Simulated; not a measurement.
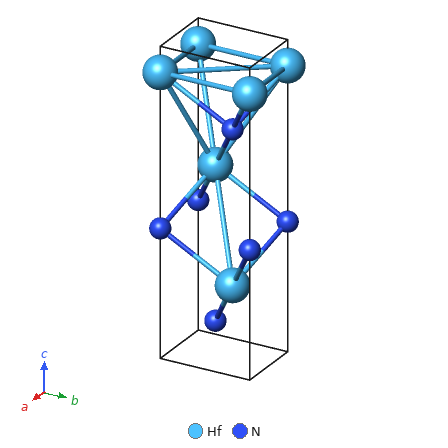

System: HfN, space group Fm-3m (No. 225). The picture shows the cell.

The given structure:
```yaml
crystal:
  lattice:
    - [2.27390, -2.27390, 0.00000]
    - [2.27390, 0.00000, -2.27390]
    - [4.54779, 4.54779, 4.54779]
  atoms:
    - { symbol: Hf, position: [0.33333, 0.33333, 0.58332] }
    - { symbol: Hf, position: [0.66667, 0.66667, 0.24998] }
    - { symbol: Hf, position: [0.00000, 0.00000, 0.91665] }
    - { symbol: N, position: [0.66667, 0.66667, 0.74998] }
    - { symbol: N, position: [0.00000, 0.00000, 0.41665] }
    - { symbol: N, position: [0.33333, 0.33333, 0.08332] }
```

Calculation: rigid slide of a crystal across a plane by tilting cell vector c, one fault a cell, unrelaxed, by plane-wave density functional theory with PAW datasets, free energies less that of the undisturbed cell; scalar-relativistic. Level: PBE, no spin polarisation.

| setting | value |
| --- | --- |
| wave cutoff | 420 eV |
| k mesh | 21×21×8 |
| occupations | Gaussian |
| smearing width | 0.15 eV |
| k shift | (0, 0, 0) (mesh steps) |
| start | relaxed |
| height of the cut | 0 (fraction of cell vector c) |
| slip vector | (1, 1) (multiples of cell vectors a and b) |

What does the calculation give for the fault energy and shear traction against slip? The slip takes the values 0.0000, 0.1667, 0.3333, 0.5000.

The highest fault energy among the points, a lower bound to the barrier to rigid slip along this vector, is 8570 mJ/m² at slip 0.5, half-way along the vector; a local minimum of 2010 mJ/m² at slip 0.333 lies on this line, which needn't make it a metastable fault. The shear traction goes from 0 GPa at slip 0.0000 to 183 GPa at 0.5000, not monotonically.

```
slip (fraction of the slip vector)  fault energy (mJ/m²)  shear traction (GPa)
                            0.0000                   0.0                     0
                            0.1667                2359.0                    18
                            0.3333                2013.1                     0
                            0.5000                8569.0                   183
```

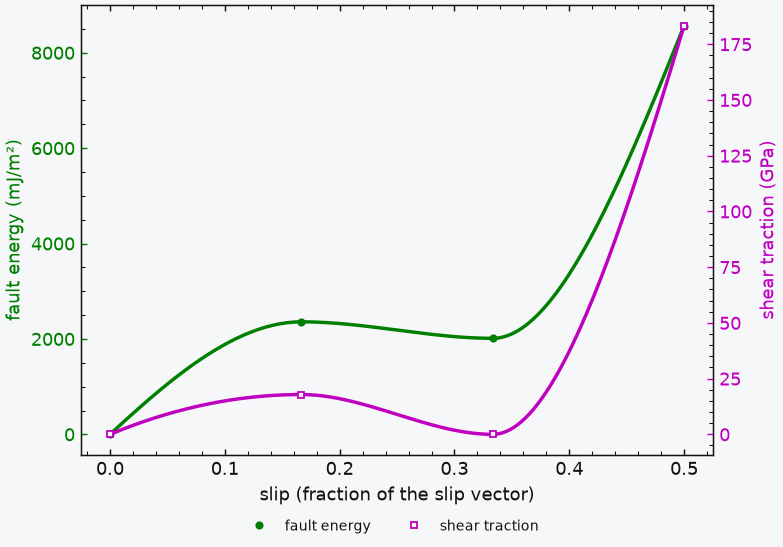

Note: atoms far too close at some points of the scan; no spin polarisation, a magnetic state may lie lower.

Timing: 4 of the runs behind this (PBE single point; inputs of 6 atoms) took 51 s to 3.4 min of wall time each, on 2 threads of Intel Xeon Platinum 8488C (Sapphire Rapids). Launch command: `dft run input.yaml --threads 2 --pin off --max-ram 5120MiB --backend cpu --events-out ev --progress --plain --runs-dir out`. The hosts were shared, so the times are rough. The program was a development build.
